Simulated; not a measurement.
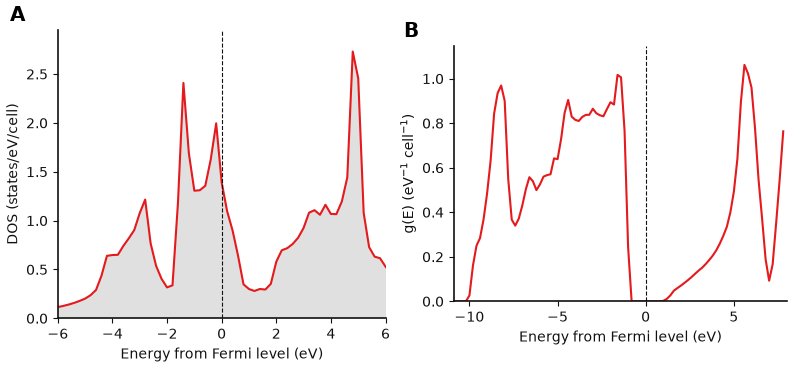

Two computed total densities of states (energies from the Fermi level, put mid-gap where there is a gap).

Match each plot to its system.
1. GaN, space group Fm-3m (No. 225), 2 atoms in the cell; PBEsol, the program
2. Ta, space group Im-3m (No. 229), 1 atom in the cell; PBEsol, the program

Answer. A is 2 (Ta: metal, 1 atom in the cell); B is 1 (GaN: gap 1.7 eV, 2 atoms in the cell).

Of two timed runs behind this, the shorter needed 8.6 s of wall time and the longer 19 s, on one thread of Intel Xeon 6975P-C (Granite Rapids) or Intel Xeon Platinum 8488C (Sapphire Rapids). Shared hosts; development build.
